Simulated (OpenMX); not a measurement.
## Energy of Ta₂N along an even scaling of the cell

System: Ta₂N (P-3m1, 3 atoms in the cell).
Method: Kohn-Sham DFT of a periodic cell, PBE, OpenMX 2013 PBE set, no spin polarisation (OpenMX 3.8.5).

The 7 runs differ only in the geometry, by an even scaling of the cell at fixed fractional positions. The structure derives from a Materials Project entry.

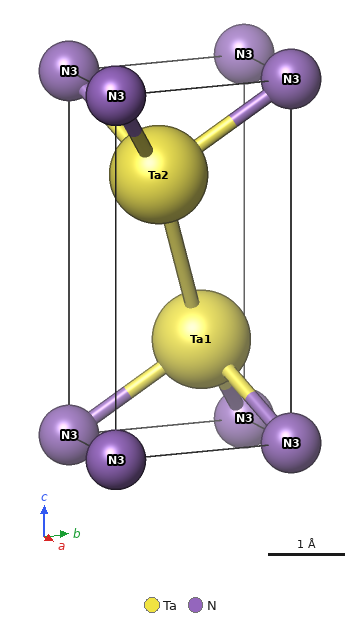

Figure 1. The structure of run 4 (ball-and-stick view of the cell of the calculation, seen slightly off an axis; atoms are numbered from 1 in the order of the input). An atom can appear more than once, as a periodic image.

**Input of run 4**
```
System.CurrrentDirectory             ./
System.Name                          Ta2N
DATA.PATH                            ./DFT_DATA13
level.of.stdout                      1
level.of.fileout                     0
Species.Number                       2
<Definition.of.Atomic.Species
  Ta  Ta7.0-s3p2d2f1         Ta_PBE13
  N   N6.0-s2p2d1            N_PBE13
Definition.of.Atomic.Species>

Atoms.Number                         3
Atoms.SpeciesAndCoordinates.Unit     FRAC
<Atoms.SpeciesAndCoordinates
    1  Ta    0.3333333333    0.6666666667    0.2547110000   6.500  6.500
    2  Ta    0.6666666667    0.3333333333    0.7452890000   6.500  6.500
    3  N     0.0000000000    0.0000000000    0.0000000000   2.500  2.500
Atoms.SpeciesAndCoordinates>

Atoms.UnitVectors.Unit               Ang
<Atoms.UnitVectors
     3.1128615060    0.0000000000    0.0000000000
    -1.5564307530    2.6958171426    0.0000000000
     0.0000000000    0.0000000000    4.8698410000
Atoms.UnitVectors>

scf.XcType                           GGA-PBE
scf.SpinPolarization                 off
scf.ElectronicTemperature            580.226
scf.energycutoff                     400.0
scf.maxIter                          100
scf.EigenvalueSolver                 band
scf.Kgrid                            11 11 7
scf.Mixing.Type                      rmm-diisk
scf.Init.Mixing.Weight               0.05
scf.Min.Mixing.Weight                0.001
scf.Max.Mixing.Weight                0.3
scf.Mixing.History                   25
scf.Mixing.StartPulay                8
scf.criterion                        1.0e-8
scf.stress.tensor                    on
MD.Type                              nomd
```

Command:
```bash
openmx Ta2N.dat -nt 1 > Ta2N.std
```

Lattice vectors (Å) and fractional positions of run 4:
```
   3.112862    0.000000    0.000000
  -1.556431    2.695817    0.000000
   0.000000    0.000000    4.869841
Ta  0.333333  0.666667  0.254711
Ta  0.666667  0.333333  0.745289
N   0.000000  0.000000  0.000000
```

Run 6 has the same physical settings and fractional positions; its lattice vectors (Å) are:
```
   3.153825    0.000000    0.000000
  -1.576912    2.731292    0.000000
   0.000000    0.000000    4.933925
```

**Results, with one run withheld**

```tsv
run	volume per atom (Å³)	free energy per atom, from the lowest run given (meV)
1	12.805	30.33
2	13.077	9.44
3	13.350	0.00
4	13.622	0.83
5	13.895	10.90
6	14.167	?
7	14.439	55.09
```

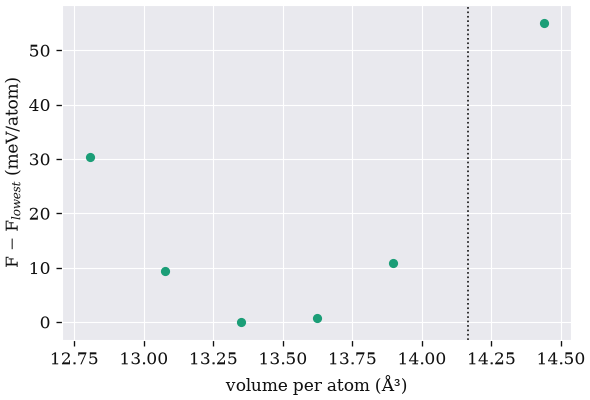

Figure 2. Free energy per atom of the runs given; the dotted line marks run 6.

Estimate the energy of run 6 from the others.

A cubic polynomial in V^(−2/3) (the Birch–Murnaghan form), fitted to the 6 runs given, misses them by at most 0.02 meV per atom. With x = V^(−2/3) − 0.17626 Å⁻², it reads F = −0.67312 − 782.62 x + 8.6388e+05 x² + 6.434e+05 x³ (meV per atom). At run 6 it gives 29.27 meV per atom, and the run itself gives 29.24. The fit has its minimum at 13.462 Å³ per atom, where V d²F/dV² gives 286 GPa. Cell shape and fractional positions are held, so this is the stiffness under even scaling; the relaxed bulk modulus wasn't computed.

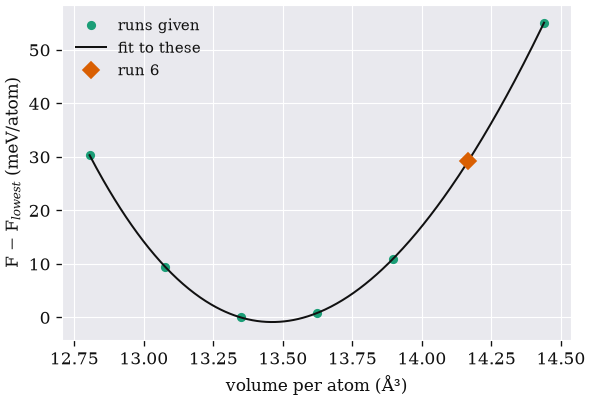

Figure 3. The fit and the withheld run.

**Some lines of the output (run 6)**
```
[...]
  Cell_Volume =    286.810375436837 (Bohr^3)
        Total energy (Hartree) at MD = 1
   kloop=0
   kloop=1
   kloop=423
```

Notes: Spin–orbit coupling is left out, which matters for Ta. The cell holds an odd number of electrons but the run has no spin polarisation. With a small basis of atomic orbitals these values can differ much from converged plane-wave results.

Run times: 7 timed runs behind this (PBE single point; inputs of 3 atoms) took 2.8 to 3.1 min of wall time each (median 2.8 min), on one thread of AMD EPYC 9R45 (Zen 5). The hosts were shared with other jobs.
